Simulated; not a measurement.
```
CELL_PARAMETERS angstrom
4.76385 0.00000 0.00000
-2.38192 4.12562 0.00000
0.00000 0.00000 7.19136
ATOMIC_POSITIONS crystal
Cd 0.33333 0.66667 0.00036
Cd 0.66667 0.33333 0.50036
Te 0.33333 0.66667 0.37464
Te 0.66667 0.33333 0.87464
```

Space group P6₃mc; a cell that goes back to a database of computed crystals (as listed there, or changed since), not necessarily the ambient phase; not relaxed (largest force 0.7 eV/Å).

Computed with DFT r2SCAN, scalar-relativistic, plane waves, PAW.

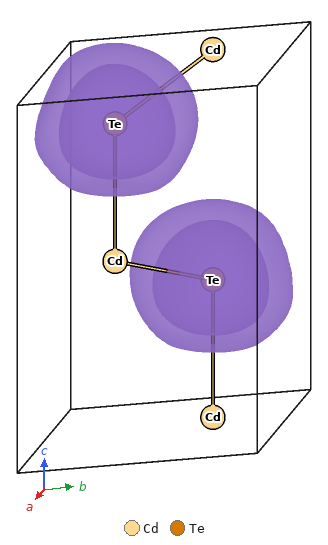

CdTe. Isosurface of the electron localisation function at 0.6 (purple), seen slightly off an axis. Only the valence region is drawn (cores and ρ < 0.01 e/Å³ removed). Sticks mark near contacts.

In a PAW calculation such maps are meaningful between the atoms, not at the nuclei.

Question: Describe the localisation domains.

Answer: At this value the surface marks out two regions wrapped around Te (the valence shell of each), counted in one cell of 4 atoms. Regions shared between cells count once. Profiles from the grid: Cd–Te (2.69 Å): the ELF is about 0.50 at the midpoint. Cd–Te (2.90 Å): the ELF peaks at about 0.70 in the valence shell of Te, 1.2 Å from its nucleus, and drops to about 0.15 between the two atoms.

Question: Does the calculation make it a metal, or give it a gap?

Answer: It is gapped, with a Kohn–Sham gap of 1.2 eV at the computed k-points, an upper bound to the gap of this method.

Timing: the r2SCAN single point behind this (4 atoms in its input) took 57 s (wall time) on one thread of AMD EPYC (Zen 3), with a peak memory of 0.69 GiB. Launch command: `dft run input.yaml --threads 1 --pin off --max-ram 2560MiB --backend cpu --events-out ev --progress --plain --runs-dir out`. The host was shared, and the program was a development build.
